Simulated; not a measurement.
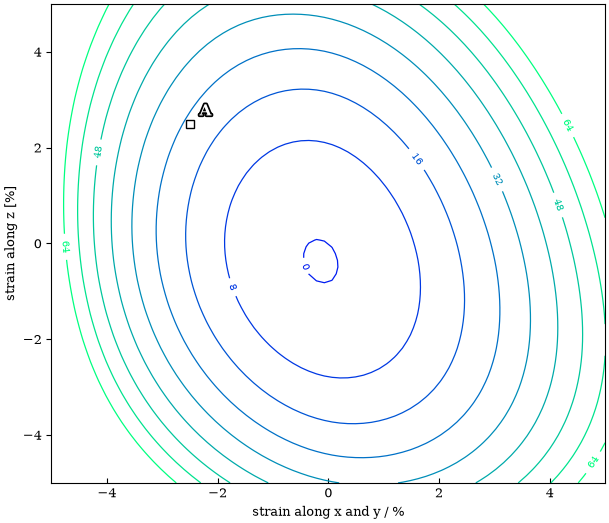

Si (P6/mmm, No. 191; 1 atom in the cell). 
- The cell is strained homogeneously, by one strain along x and y and another along z, with fractional coordinates fixed (x along [1 0 0], z along [0 0 1] of the conventional cell).
- The first coordinate is: strain along x and y; the second: strain along z.
- The grid has 5 × 5 points.
- Energies are in meV/atom, from the lowest grid point.
- The reference cell is the one listed in the database, not relaxed at this level.
- Theory: DFT LDA, scalar-relativistic, plane waves, PAW. Settings: cutoff 420 eV, k-mesh 24×24×20 in the order of the run's cell vectors, gaussian smearing 0.15 eV, no spin polarisation.

In the figure: contour lines labelled in meV/atom (none above 64), the point A. Between grid points the surface is interpolated.

Which way does the force act at A, and how strong is it?

Answer. A, at strain along x and y = −2.5 %, strain along z = 2.5 %, is not a stationary point. The computed force is 12 meV/atom for each 1 % towards larger values of strain along x and y and 5.8 meV/atom for each 1 % towards smaller values of strain along z.
